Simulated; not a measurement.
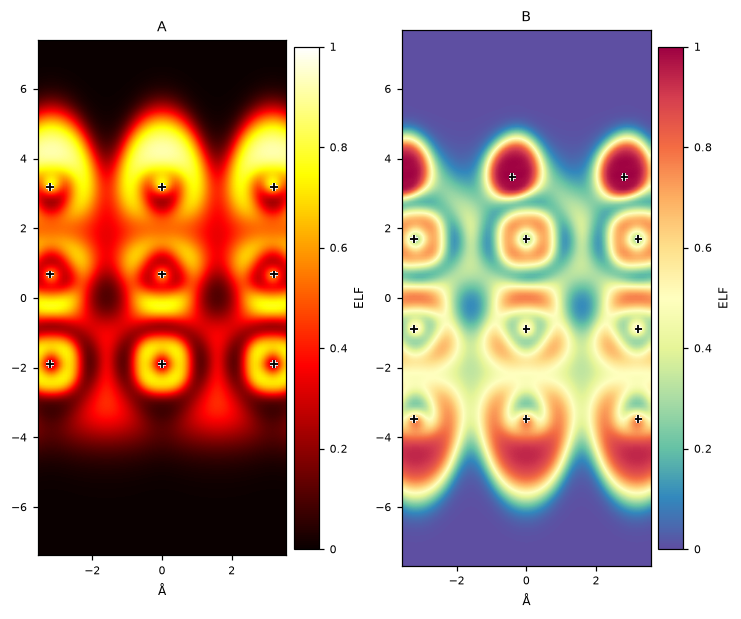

The electron localisation function of 2 systems, each on a plane through atoms (crosses mark nuclei in the plane).

Method: DFT PBE, scalar-relativistic, plane waves, PAW.

System 1: Si4Mo2H (slab), the (010) plane of the calculation cell, a cut from vacuum to vacuum. Relaxed with some atoms or directions held in place (force components of up to 0.8 eV/Å remain); computed without spin polarisation; PAW files of the earlier set (soft_1).

```
CELL_PARAMETERS angstrom
3.21697 0.00000 0.00000
0.00000 3.21697 0.00000
0.00000 0.00000 21.87880
ATOMIC_POSITIONS crystal
Si 0.00000 0.00000 0.18283
Mo 0.50000 0.50000 0.24217
Si 0.00000 0.00000 0.30151
Si 0.50000 0.50000 0.35937
Mo 0.00000 0.00000 0.41929
Si 0.50000 0.50000 0.47438
H 0.87500 0.00000 0.50082
```

System 2: Si2Mo (slab), the (010) plane of the calculation cell, a cut from vacuum to vacuum. Not relaxed (largest force 0.6 eV/Å); computed without spin polarisation; PAW files of the earlier set (soft_1).

```yaml
crystal:
  lattice:
    - [3.21697, 0.00000, 0.00000]
    - [0.00000, 3.21697, 0.00000]
    - [0.00000, 0.00000, 21.87880]
  atoms:
    - { symbol: Si, position: [0.00000, 0.00000, 0.18283] }
    - { symbol: Mo, position: [0.50000, 0.50000, 0.24217] }
    - { symbol: Si, position: [0.00000, 0.00000, 0.30151] }
    - { symbol: Si, position: [0.50000, 0.50000, 0.35937] }
    - { symbol: Mo, position: [0.00000, 0.00000, 0.41929] }
    - { symbol: Si, position: [0.50000, 0.50000, 0.47438] }
```

Match each panel to its system.

Panel A is system 2, Si2Mo: the plane holds Mo and Si. Si–Si (2.52 Å): the ELF peaks at about 0.60 in the valence shell of Si, 1.0 Å from its nucleus, and is about 0.55 at the midpoint. Panel B is system 1, Si4Mo2H: the plane holds Si, Mo and H. Mo–H (1.83 Å): the ELF climbs to about 1 towards the hydrogen.

Wall time of the runs: PBE single point (6 atoms), 8.1 s on one thread of Intel Xeon 6975P-C (Granite Rapids); PBE relaxation (7 atoms), 2.6 min on one thread of Arm Neoverse N1. Launch command: `dft run input.yaml --threads 1 --pin off --max-ram 3072MiB --backend cpu --events-out ev --progress --plain --runs-dir out`. The times give a sense of scale, and aren't a controlled comparison. The hosts were shared, and the program was a development build.
